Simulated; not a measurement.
**CaFe₂P₂: density, localisation and related maps**

```
CELL_PARAMETERS angstrom
3.79600 0.00000 0.00000
0.00000 3.79600 0.00000
0.00000 0.00000 9.96396
ATOMIC_POSITIONS crystal
Ca 0.00000 0.00000 0.00000
Ca 0.50000 0.50000 0.50000
Fe 0.00000 0.50000 0.25000
Fe 0.50000 0.00000 0.75000
Fe 0.50000 0.00000 0.25000
Fe 0.00000 0.50000 0.75000
P 0.00000 0.00000 0.35681
P 0.50000 0.50000 0.85681
P 0.00000 0.00000 0.64319
P 0.50000 0.50000 0.14319
```

Space group I4/mmm; started from the measured structure prototype, which need not be the ambient phase; computed without spin polarisation.

Computed with DFT, r2SCAN, plane waves, PAW.

Core electrons are frozen (PAW), and the valence fields are smoothed inside the atomic spheres.

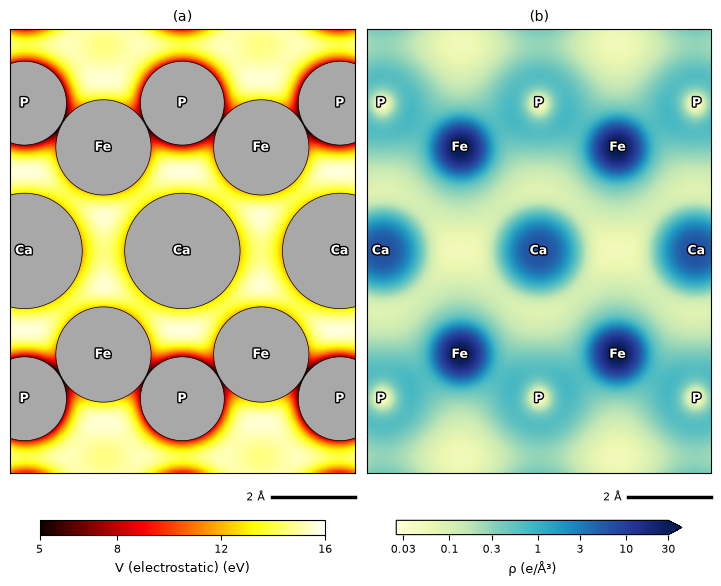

Figure 1. (a) electrostatic potential (local pseudopotential plus Hartree) felt by an electron; (b) valence pseudo-density on the (010) plane of the conventional cell. Grey discs cover the atomic cores in the potential map.

Question: Describe what can be read from this map.

Answer: The plane passes through Ca, Fe and P nuclei. Fe–P (2.18 Å): ρ at the midpoint is about 0.68 e/Å³. Ca–Fe (3.13 Å): ρ is about 0.12 e/Å³ halfway. Between the atoms the lowest density in this plane is 0.05 e/Å³. Outside the cores the potential energy rises away from the atoms and is highest about 1.6 Å from the nearest atoms; its zero is arbitrary.

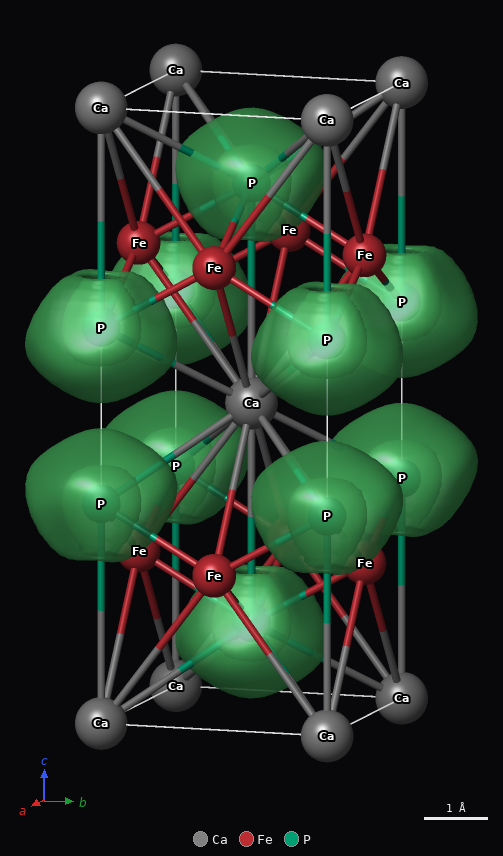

Figure 2. Isosurface of the electron localisation function at 0.65 (green), seen slightly off an axis. Core shells and regions of very low density are left out. Sticks mark near contacts.

Question: What do the ELF domains correspond to?

Answer: At this value the surface marks out four regions wrapped around P (the valence shell of each), counted in one cell of 10 atoms. Any copies at cell faces, edges or corners count once. Along the contacts the grid gives the following. Fe–P (2.18 Å): the ELF peaks at about 0.75 in the valence shell of P, 0.8 Å from its nucleus, and is about 0.45 at the midpoint. Ca–P (3.04 Å): the ELF peaks at about 0.80 in the valence shell of P, 0.9 Å from its nucleus, and is about 0.20 at the midpoint.

The r2SCAN relaxation behind this (5 atoms in its input) took 13 s of wall time on 4 threads of AMD EPYC 9R45 (Zen 5), with a peak memory of 1 GiB. Launch command: `dft run input.yaml --threads 4 --pin off --max-ram 9216MiB --backend cpu --events-out ev --progress --plain --runs-dir out`. The host was shared with other jobs. The program was a development build.
